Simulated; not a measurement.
Read the following structure.

```
CELL_PARAMETERS angstrom
5.02945 0.00000 0.00000
-2.51472 4.35563 0.00000
0.00000 0.00000 2.90800
ATOMIC_POSITIONS crystal
Ta 0.00000 0.00000 0.00000
Ta 0.33333 0.66667 0.50000
Ta 0.66667 0.33333 0.50000
N 0.50000 0.00000 0.00000
N 0.50000 0.50000 0.00000
N 0.00000 0.50000 0.00000
```

Interpret the file: composition, symmetry and coordination.

Its composition is TaN. Space group P6/mmm (No. 191), lattice primitive hexagonal. The cell holds 6 atoms (3 Ta, 3 N), Z = 3. N is linked to six Ta in a distorted octahedral arrangement at 2.05 to 2.51 Å. Ta takes two kinds of site: 1a with six N and two Ta (2.51 Å to N, 2.91 Å to Ta); 2d with six N and five Ta (2.05 Å to N, 2.91 Å to Ta). Some metal-metal contacts may not be counted. The bonds build a three-dimensional framework.

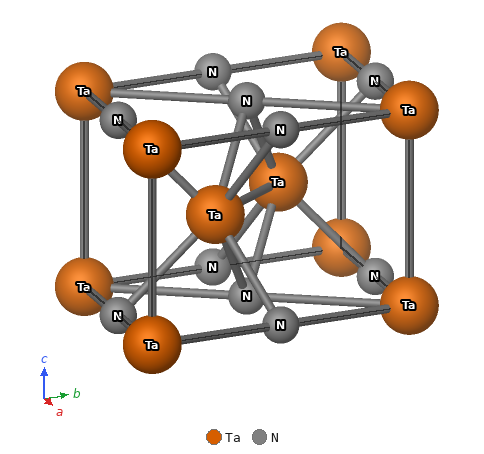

We look at a ball-and-stick model of the crystal slightly off an axis. The conventional unit cell is drawn as a box. Colours: tantalum orange, nitrogen grey.

Provenance: a structure as deposited in the Crystallography Open Database. The cell was then strained or its atoms displaced on purpose. It was run through an electronic-structure code as a DFT input.

At this level of theory the cell isn't at rest (compressed, at 31 GPa), so its distances can differ from those at equilibrium, the more so the softer the solid.

The run behind this (6 atoms in its input) took 3.4 s of wall time on 2 threads of Arm Neoverse V1, with a peak memory of 0.4 GiB. Launch command: `dft run input.yaml --threads 2 --pin off --max-ram 6144MiB --backend cpu --events-out ev --progress --plain --runs-dir out`. The host was shared, so the time is rough. The program was a development build.
